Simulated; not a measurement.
Consider Sn.

```
CELL_PARAMETERS angstrom
5.92863 0.00000 0.00000
0.00000 5.92863 0.00000
0.00000 0.00000 3.23269
ATOMIC_POSITIONS crystal
Sn 0.00000 0.50000 0.25000
Sn 0.50000 0.00000 0.75000
Sn 0.00000 0.00000 0.00000
Sn 0.50000 0.50000 0.50000
```

Space group I4₁/amd; a cell that goes back to a database of computed crystals (as listed there, or changed since), not necessarily the ambient phase.

Computed with DFT PBE, spin-orbit coupling, plane waves, PAW.

Predict the valence pseudo-density and electron localisation function between the atoms.

Answer. Sn–Sn (3.23 Å): the density is about 0.18 e/Å³ at the midpoint; the ELF is about 0.40 at the midpoint.

Does the calculation make it a metal, or give it a gap?

Answer. It is metallic or semimetallic at this level of theory: no gap opens.

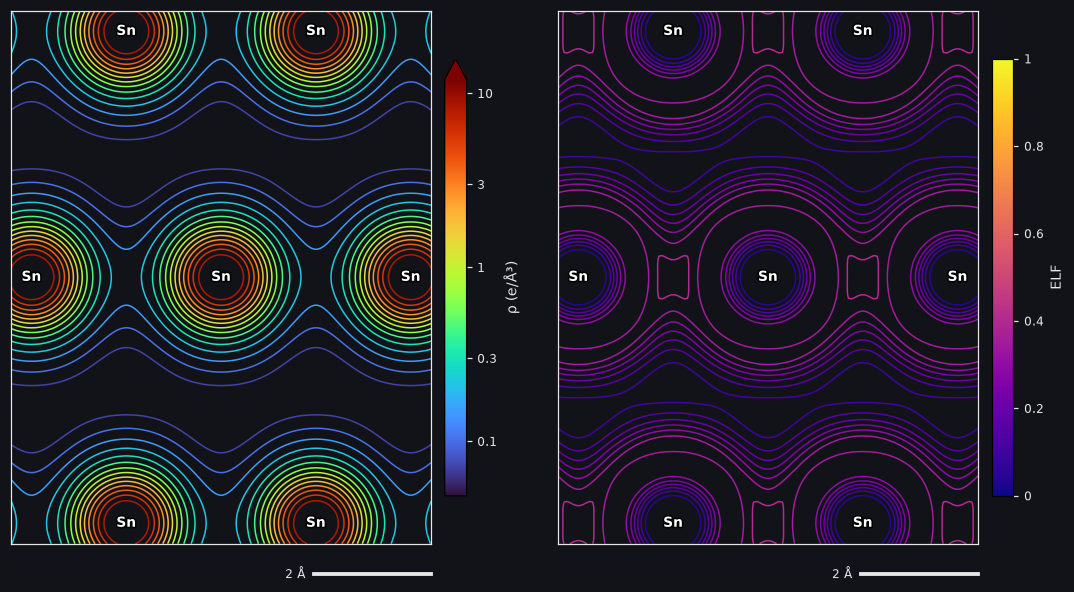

Computed valence pseudo-density and electron localisation function on the (110) plane of the conventional cell, in this order. 

Core electrons are frozen (PAW), and the valence fields are smoothed inside the atomic spheres.

Run time: a run of the PBE single point with spin-orbit coupling behind this (2 atoms in its input) took 2.2 min (wall time) on one thread of AMD EPYC 7R43 (Zen 3), with a peak memory of 0.97 GiB. The host was shared, and the program was a development build.
